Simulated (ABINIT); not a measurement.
Dielectric calculation of ZrS2 (part 3 of 3)

Continued. System: ZrS2 (P-3m1, 3 atoms in the cell). Method: Kohn-Sham DFT of a periodic cell, PBE, PseudoDojo NC SR PBE v0.4.1 standard, no spin polarisation (ABINIT 10.8.3); cutoff 897.98 eV, 4×4×4 k-mesh, fixed occupations. The structure derives from a Materials Project entry. The settings are looser than a standard set-up, so the numbers are not reference values.

Geometry of the input (Å; fractional positions):
```
3.6914  0.0000  0.0000
-1.8457  3.1968  0.0000
0.0000  0.0000  6.0411
Zr 0.0000  0.0000  0.0000
S  0.3333  0.6667  0.2379
S  0.6667  0.3333  0.7621
```

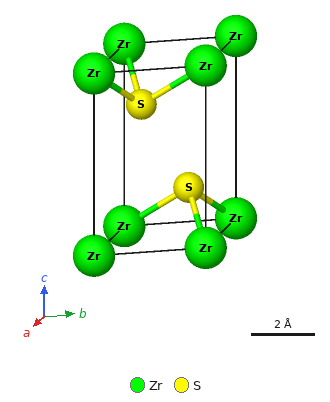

Fig. 1: The structure (ball-and-stick view of the cell of the calculation, seen slightly off an axis).

## Output, continued
```
     iter   2DEtotal(Ha)        deltaE(Ha) residm    vres2
-ETOT  1  -6.9082776936377     -6.908E+00 3.471E-02 0.000E+00
 ETOT  2  -6.9894749422265     -8.120E-02 8.119E-03 0.000E+00
 ETOT  3  -6.9937541879150     -4.279E-03 6.534E-04 0.000E+00
 ETOT  4  -6.9942094682850     -4.553E-04 1.656E-04 0.000E+00
 ETOT  5  -6.9942783863663     -6.892E-05 2.492E-05 0.000E+00
 ETOT  6  -6.9942903312135     -1.194E-05 6.797E-06 0.000E+00
 ETOT  7  -6.9942925414418     -2.210E-06 1.019E-06 0.000E+00
 ETOT  8  -6.9942929627781     -4.213E-07 2.869E-07 0.000E+00
 ETOT  9  -6.9942930453458     -8.257E-08 4.354E-08 0.000E+00
 ETOT 10  -6.9942930617252     -1.638E-08 1.228E-08 0.000E+00
 ETOT 11  -6.9942930650443     -3.319E-09 1.925E-09 0.000E+00
 ETOT 12  -6.9942930657221     -6.778E-10 5.310E-10 0.000E+00
 ETOT 13  -6.9942930658624     -1.403E-10 8.647E-11 0.000E+00
 ETOT 14  -6.9942930658916     -2.917E-11 2.336E-11 0.000E+00
 ETOT 15  -6.9942930658977     -6.088E-12 3.899E-12 0.000E+00
 ETOT 16  -6.9942930658990     -1.295E-12 1.042E-12 0.000E+00
 ETOT 17  -6.9942930658992     -2.824E-13 1.760E-13 0.000E+00
 ETOT 18  -6.9942930658993     -4.974E-14 4.689E-14 0.000E+00
 ETOT 19  -6.9942930658993     -1.688E-14 7.953E-15 0.000E+00
 ETOT 20  -6.9942930658993      7.105E-15 2.119E-15 0.000E+00
 ETOT 21  -6.9942930658993     -8.882E-16 3.599E-16 0.000E+00
 ETOT 22  -6.9942930658993     -7.994E-15 9.603E-17 0.000E+00
 ETOT 23  -6.9942930658993     -4.441E-15 1.631E-17 0.000E+00
 ETOT 24  -6.9942930658993     -1.776E-15 4.357E-18 0.000E+00
 ETOT 25  -6.9942930658993      3.553E-15 9.993E-19 0.000E+00

 At SCF step   25   max residual=  9.99E-19 < tolwfr=  1.00E-18 =>converged.
================================================================================

 ----iterations are completed or convergence reached----

 Mean square residual over all n,k,spin=   61.567E-20; max=  99.930E-20
 dfpt_looppert : ek2=    1.4540337774E+01
          f-sum rule ratio=    9.9961933303E-01
 Expectation of eigenvalue derivatives (hartree) for nkpt=  32  k points:
  (in case of degenerate eigenvalues, averaged derivative)
 kpt#   1, nband= 12, wtk=  0.03125, kpt=  0.0000  0.0000  0.1250 (reduced coord)
   0.00000   -0.00003    0.00000    0.00000    0.01297   -0.02126    0.05541    0.00218
   0.00218   -0.11995   -0.00804   -0.00804
 prteigrs : prtvol=0 or 1, do not print more k-points.

 2DEtotal=   -0.6994293066E+01 Ha. Also 2DEtotal=   -0.190324410134E+03 eV
    (  non-var. 2DEtotal :   -6.9942930646E+00 Ha)
================================================================================

 ---- first-order wavefunction calculations are completed ----

 Total localisation tensor (bohr^2) in cartesian coordinates
  WARNING : still subject to testing - especially symmetries.
      direction              matrix element
   alpha     beta       real part   imaginary part
     1        1       2.8994320674    0.0000000000
     1        2      -1.0043927307    0.0000000000
     1        3       0.0000000000    0.0000000000
     2        1      -1.0043927307    0.0000000000
     2        2       1.7396592404   -0.0000000000
     2        3       0.0000000000    0.0000000000
     3        1       0.0000000000    0.0000000000
     3        2       0.0000000000    0.0000000000
     3        3       1.2053193133   -0.0000000000

 respfn : d/dk was computed, but no 2DTE, so no DDB output.

================================================================================
== DATASET  3 ==================================================================

--- !DatasetInfo
iteration_state: {dtset: 3, }
dimensions: {natom: 3, nkpt: 32, mband: 12, nsppol: 1, nspinor: 1, nspden: 1, mpw: 4368, }
cutoff_energies: {ecut:  33.0, pawecutdg:  -1.0, }
electrons: {nelect:   2.40000000E+01, charge:   0.00000000E+00, occopt:   1.00000000E+00, tsmear:   1.00000000E-02, }
meta: {optdriver: 1, rfelfd: 3, }
...

 mkfilename : getwfk/=0, take file _WFK from output of DATASET   1.

 mkfilename : getddk/=0, take file _1WF from output of DATASET   2.

 Exchange-correlation functional for the present dataset will be:
  GGA: Perdew-Burke-Ernzerhof functional - ixc=11
  J.P.Perdew, K.Burke, M.Ernzerhof, PRL 77, 3865 (1996)

 Real(R)+Recip(G) space primitive vectors, cartesian coordinates (Bohr,Bohr^-1):
 R(1)=  6.9757020  0.0000000  0.0000000  G(1)=  0.1433547  0.0827659  0.0000000
 R(2)= -3.4878510  6.0411352  0.0000000  G(2)=  0.0000000  0.1655318  0.0000000
 R(3)=  0.0000000  0.0000000 11.4159811  G(3)=  0.0000000  0.0000000  0.0875965
 Unit cell volume ucvol=  4.8108267E+02 bohr^3
 Angles (23,13,12)=  9.00000000E+01  9.00000000E+01  1.20000000E+02 degrees
 setup1 : take into account q-point for computing boxcut.

 getcut: wavevector=  0.0000  0.0000  0.0000  ngfft=  40  40  60
         ecut(hartree)=     33.000   => boxcut(ratio)=   2.03243
--------------------------------------------------------------------------------

 ==>  initialize data related to q vector <==

 The list of irreducible perturbations for this q vector is:
    1)    idir= 1    ipert=   5
    2)    idir= 3    ipert=   5

================================================================================

 The perturbation idir=   2  ipert=   5 is
 symmetric of a previously calculated perturbation.
 So, its SCF calculation is not needed.

--------------------------------------------------------------------------------
 Perturbation wavevector (in red.coord.)   0.000000  0.000000  0.000000
 Perturbation : homogeneous electric field along direction   1
 The set of symmetries contains only one element for this perturbation.
 symkpt : not enough symmetry to change the number of k points.

--------------------------------------------------------------------------------

--------------------------------------------------------------------------------

 Initialisation of the first-order wave-functions :
  ireadwf=   0

--- !BeginCycle
iteration_state: {dtset: 3, }
solver: {iscf: 7, nstep: 80, nline: 4, wfoptalg: 0, }
tolerances: {tolvrs: 1.00E-08, }
...

     iter   2DEtotal(Ha)        deltaE(Ha) residm    vres2
-ETOT  1  -542.60451549414     -5.426E+02 1.423E+02 1.126E+05
 ETOT  2  -608.37469605824     -6.577E+01 4.544E+00 1.872E+04
 ETOT  3  -618.72434587771     -1.035E+01 1.629E+00 2.046E+02
 ETOT  4  -619.31849003705     -5.941E-01 1.621E-01 1.643E+01
 ETOT  5  -619.41770963099     -9.922E-02 8.883E-02 1.396E+01
 ETOT  6  -619.44364080306     -2.593E-02 6.253E-03 6.746E-01
 ETOT  7  -619.44757864902     -3.938E-03 3.972E-03 4.197E-01
 ETOT  8  -619.44857246363     -9.938E-04 2.657E-04 5.740E-02
 ETOT  9  -619.44877232299     -1.999E-04 1.503E-04 6.145E-03
 ETOT 10  -619.44881049842     -3.818E-05 1.539E-05 2.444E-03
 ETOT 11  -619.44881946644     -8.968E-06 8.753E-06 3.623E-04
 ETOT 12  -619.44882103691     -1.570E-06 9.200E-07 2.149E-04
 ETOT 13  -619.44882149257     -4.557E-07 4.872E-07 1.168E-05
 ETOT 14  -619.44882157056     -7.800E-08 5.771E-08 7.951E-06
 ETOT 15  -619.44882159273     -2.217E-08 2.834E-08 6.040E-07
 ETOT 16  -619.44882159703     -4.298E-09 3.773E-09 7.392E-08
 ETOT 17  -619.44882159803     -1.005E-09 1.693E-09 3.927E-08
 ETOT 18  -619.44882159829     -2.589E-10 2.341E-10 1.309E-08
 ETOT 19  -619.44882159830     -4.661E-12 1.039E-10 1.469E-08
 ETOT 20  -619.44882159834     -4.798E-11 1.410E-11 1.589E-08
 ETOT 21  -619.44882159831      3.183E-11 6.445E-12 1.043E-08
 ETOT 22  -619.44882159831      1.819E-12 4.746E-13 1.698E-09

 At SCF step   22       vres2   =  1.70E-09 < tolvrs=  1.00E-08 =>converged.
-open ddk wf file :runo_DS2_1WF10
-open ddk wf file :runo_DS2_1WF11
-open ddk wf file :runo_DS2_1WF12
================================================================================

 ----iterations are completed or convergence reached----

 Mean square residual over all n,k,spin=   36.188E-16; max=  47.455E-14

 2DEtotal=   -0.6194488216E+03 Ha. Also 2DEtotal=   -0.168560611441E+05 eV
    (  non-var. 2DEtotal :   -6.1944881973E+02 Ha)

--------------------------------------------------------------------------------
 Perturbation wavevector (in red.coord.)   0.000000  0.000000  0.000000
 Perturbation : homogeneous electric field along direction   3
 The set of symmetries contains only one element for this perturbation.
 symkpt : not enough symmetry to change the number of k points.

--------------------------------------------------------------------------------

--------------------------------------------------------------------------------

 Initialisation of the first-order wave-functions :
  ireadwf=   0

--- !BeginCycle
iteration_state: {dtset: 3, }
solver: {iscf: 7, nstep: 80, nline: 4, wfoptalg: 0, }
tolerances: {tolvrs: 1.00E-08, }
...

     iter   2DEtotal(Ha)        deltaE(Ha) residm    vres2
-ETOT  1   39.459375152015      3.946E+01 6.438E+00 6.992E+05
 ETOT  2  -5.0955681398513     -4.455E+01 1.717E+00 2.478E+05
 ETOT  3  -44.683105636267     -3.959E+01 1.828E-01 1.466E+03
 ETOT  4  -44.876367686863     -1.933E-01 1.820E-02 6.347E+02
 ETOT  5  -44.938680431154     -6.231E-02 4.528E-04 2.241E+00
 ETOT  6  -44.939637900954     -9.575E-04 2.823E-05 3.781E-01
 ETOT  7  -44.939664312317     -2.641E-05 2.990E-06 3.303E-01
 ETOT  8  -44.939709834852     -4.552E-05 1.934E-06 3.921E-03
 ETOT  9  -44.939710986805     -1.152E-06 2.439E-07 5.024E-04
 ETOT 10  -44.939711096300     -1.095E-07 5.307E-08 1.220E-04
 ETOT 11  -44.939711124710     -2.841E-08 7.908E-09 6.303E-06
 ETOT 12  -44.939711127975     -3.265E-09 3.135E-09 6.658E-08
 ETOT 13  -44.939711128483     -5.076E-10 4.276E-10 2.052E-08
 ETOT 14  -44.939711128596     -1.133E-10 1.686E-10 3.667E-09

 At SCF step   14       vres2   =  3.67E-09 < tolvrs=  1.00E-08 =>converged.
-open ddk wf file :runo_DS2_1WF10
-open ddk wf file :runo_DS2_1WF11
-open ddk wf file :runo_DS2_1WF12
================================================================================

 ----iterations are completed or convergence reached----

 Mean square residual over all n,k,spin=   80.121E-14; max=  16.856E-11

 2DEtotal=   -0.4493971113E+02 Ha. Also 2DEtotal=   -0.122287183730E+04 eV
    (  non-var. 2DEtotal :   -4.4939712424E+01 Ha)
================================================================================

 ---- first-order wavefunction calculations are completed ----

 ==> Compute Derivative Database <==
 The violation of the charge neutrality conditions
 by the effective charges is as follows :
    atom        electric field
 displacement     direction
       1               1       -1.086758        0.000000
       1               2        0.000000        0.000000
       1               3        0.000000        0.000000
       2               1       -0.000000        0.000000
       2               2       -1.086758        0.000000
       2               3        0.000000        0.000000
       3               1        0.000000        0.000000
       3               2        0.000000        0.000000
       3               3        0.009135        0.000000

 Effective charge tensors after
 imposition of the charge neutrality (if requested by user),
 and eventual restriction to some part :
   atom    displacement
         1         1    9.578329E+00    0.000000E+00    0.000000E+00
         1         2    3.841321E-16    9.578329E+00    0.000000E+00
         1         3    0.000000E+00    0.000000E+00    1.847707E+00
         2         1   -4.789164E+00    0.000000E+00    0.000000E+00
         2         2    1.572195E-15   -4.789164E+00    0.000000E+00
         2         3    0.000000E+00    0.000000E+00   -9.238535E-01
         3         1   -4.789164E+00    0.000000E+00    0.000000E+00
         3         2   -1.956327E-15   -4.789164E+00    0.000000E+00
         3         3    0.000000E+00    0.000000E+00   -9.238535E-01
 Now, the imaginary part of the dynamical matrix is zeroed

  Dielectric tensor, in cartesian coordinates,
     j1       j2             matrix element
  dir pert dir pert     real part    imaginary part

   1    5   1    5        15.9579800455        -0.0000000000

   2    5   2    5        15.9579800461        -0.0000000000

   3    5   3    5         4.8751380581        -0.0000000000

  Effective charges, in cartesian coordinates,
  (from electric field response)
   if specified in the inputs, charge neutrality has been imposed
     j1       j2             matrix element
  dir pert dir pert     real part    imaginary part

   1    1   1    5         9.5783286151         0.0000000000
   1    2   1    5        -4.7891642913         0.0000000000
   1    3   1    5        -4.7891642913         0.0000000000

   2    1   2    5         9.5783286151         0.0000000000
   2    2   2    5        -4.7891642913         0.0000000000
   2    3   2    5        -4.7891642913         0.0000000000

   3    1   3    5         1.8477069892         0.0000000000
   3    2   3    5        -0.9238534947         0.0000000000
   3    3   3    5        -0.9238534947         0.0000000000

== END DATASET(S) ==============================================================
================================================================================

 -outvars: echo values of variables after computation  --------
            acell      6.9757020451E+00  6.9757020451E+00  1.1415981054E+01 Bohr
           etotal1    -7.2863470554E+01
           etotal2    -6.9942930659E+00
           etotal3    -4.4939711129E+01
            fcart1    -3.0880277922E-28 -5.9429122568E-29 -0.0000000000E+00
                      -4.4841550858E-44 -5.9429122568E-28  6.6856599545E-04
                       3.0880277922E-28  6.5372034825E-28 -6.6856599545E-04
            fcart3     0.0000000000E+00  0.0000000000E+00  0.0000000000E+00
                       0.0000000000E+00  0.0000000000E+00  0.0000000000E+00
                       0.0000000000E+00  0.0000000000E+00  0.0000000000E+00
            rprim      1.0000000000E+00  0.0000000000E+00  0.0000000000E+00
                      -5.0000000000E-01  8.6602540380E-01  0.0000000000E+00
                       0.0000000000E+00  0.0000000000E+00  1.0000000000E+00
           strten1    -2.2934908095E-05 -2.2934908231E-05 -3.6831138855E-05
                       0.0000000000E+00  0.0000000000E+00  0.0000000000E+00
           strten3     0.0000000000E+00  0.0000000000E+00  0.0000000000E+00
                       0.0000000000E+00  0.0000000000E+00  0.0000000000E+00
           xangst      0.0000000000E+00  0.0000000000E+00  0.0000000000E+00
                      -1.1654926710E-16  2.1312207088E+00  1.4372324502E+00
                       1.8456912749E+00  1.0656103544E+00  4.6038445598E+00
             xred      0.0000000000E+00  0.0000000000E+00  0.0000000000E+00
                       3.3333333333E-01  6.6666666667E-01  2.3790997000E-01
                       6.6666666667E-01  3.3333333333E-01  7.6209003000E-01
 Calculation completed.
```

## File anaddb.abo
```
.Version 10.8.3 of ANADDB
================================================================================

 -outvars_anaddb: echo values of input variables ----------------------

 Flags :
     dieflag         2
 Miscellaneous information :
         asr         2

================================================================================

 read the DDB information and perform some checks

  ==== Info on the Cryst% object ====
 Real(R)+Recip(G) space primitive vectors, cartesian coordinates (Bohr,Bohr^-1):
 R(1)=  6.9757020  0.0000000  0.0000000  G(1)=  0.1433547  0.0827659  0.0000000
 R(2)= -3.4878510  6.0411352  0.0000000  G(2)=  0.0000000  0.1655318  0.0000000
 R(3)=  0.0000000  0.0000000 11.4159811  G(3)=  0.0000000  0.0000000  0.0875965
 Unit cell volume ucvol=  4.8108267E+02 bohr^3
 Angles (23,13,12)=  9.00000000E+01  9.00000000E+01  1.20000000E+02 degrees
 Time-reversal symmetry is present
 Reduced atomic positions [iatom, xred, symbol]:
    1)    0.0000000  0.0000000  0.0000000  Zr
    2)    0.3333333  0.6666667  0.2379100   S
    3)    0.6666667  0.3333333  0.7620900   S

 DDB file with 3 blocks has been read.

================================================================================

 Dielectric Tensor and Effective Charges

 anaddb : Zero the imaginary part of the Dynamical Matrix at Gamma,
   and impose the ASR on the effective charges

 The violation of the charge neutrality conditions
 by the effective charges is as follows :
    atom        electric field
 displacement     direction
       1               1       -1.086758        0.000000
       1               2        0.000000        0.000000
       1               3        0.000000        0.000000
       2               1       -0.000000        0.000000
       2               2       -1.086758        0.000000
       2               3        0.000000        0.000000
       3               1        0.000000        0.000000
       3               2        0.000000        0.000000
       3               3        0.009135        0.000000

 Effective charge tensors after
 imposition of the charge neutrality (if requested by user),
 and eventual restriction to some part :
   atom    displacement
         1         1    9.578329E+00    0.000000E+00    0.000000E+00
         1         2    1.572918E-16    9.578329E+00    0.000000E+00
         1         3    0.000000E+00    0.000000E+00    1.847707E+00
         2         1   -4.789164E+00    0.000000E+00    0.000000E+00
         2         2   -7.864591E-17   -4.789164E+00    0.000000E+00
         2         3    0.000000E+00    0.000000E+00   -9.238535E-01
         3         1   -4.789164E+00    0.000000E+00    0.000000E+00
         3         2   -7.864591E-17   -4.789164E+00    0.000000E+00
         3         3    0.000000E+00    0.000000E+00   -9.238535E-01
 Now, the imaginary part of the dynamical matrix is zeroed

================================================================================

 anaddb : the run completed successfully.
```
